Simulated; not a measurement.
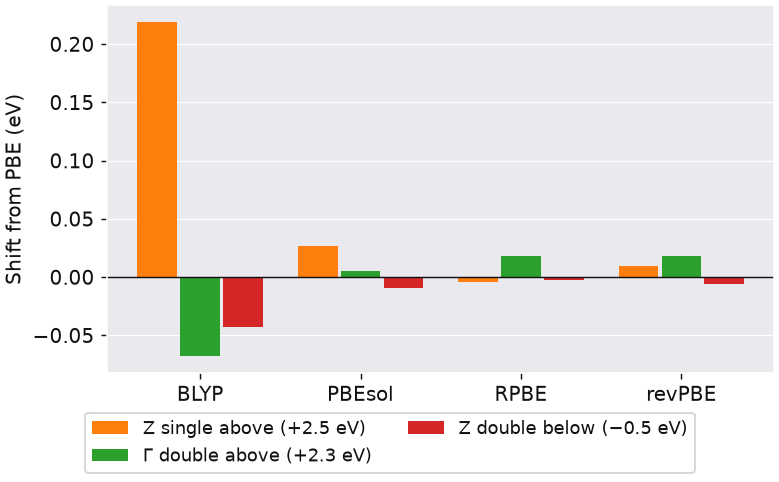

Levels near the Fermi level of LiPb, space group R-3m, 2 atoms in the primitive cell (a = 4.987 Å, c = 6.188 Å (hexagonal axes)), a metal, by five methods on one cell, as shifts from PBE. Each level is counted from the Fermi level of its run and named by k point, degeneracy (spin aside) and side; the legend gives its PBE energy. In reduced coordinates of the cell that was run, Z is (0.5, 0.5, 0.5).

Which method departs most from PBE, and how?

Answer. BLYP: it moves Z single above by +0.22 eV, Γ double above by −0.07 eV and Z double below by −0.04 eV. At these levels the other methods stay within 0.03 eV of PBE.

```csv
method,Z single above (eV),Γ double above (eV),Z double below (eV)
BLYP,2.72,2.24,−0.51
PBE,2.50,2.31,−0.47
PBEsol,2.53,2.32,−0.48
RPBE,2.50,2.33,−0.47
revPBE,2.51,2.33,−0.48
```

Settings. BLYP: all-electron LAPW, 8×8×8 k mesh, Fermi-Dirac smearing of 0.05 eV. PBE: all-electron LAPW, 8×8×8 k mesh, Fermi-Dirac smearing of 0.05 eV. PBEsol: all-electron LAPW, 8×8×8 k mesh, Fermi-Dirac smearing of 0.05 eV. RPBE: all-electron LAPW, 8×8×8 k mesh, Fermi-Dirac smearing of 0.05 eV. revPBE: all-electron LAPW, 8×8×8 k mesh, Fermi-Dirac smearing of 0.05 eV. No run carries moments or holds spin-orbit coupling.

Spin-orbit coupling is left out, which matters for Pb. The Fermi levels are those of this mesh and smearing.

Wall time of the runs with 2 atoms in the input: revPBE band structure, 12 s; RPBE band structure, 12 s; PBE band structure, 12 s; BLYP band structure, 12 s; PBEsol band structure, 13 s. They ran on one thread of Arm Neoverse V1. Launch command: `dft run input.yaml --threads 1 --pin off --max-ram 3072MiB --backend cpu --events-out ev --progress --plain --runs-dir out`. This isn't a like-for-like benchmark. The hosts were shared with other jobs. The program was a development build.
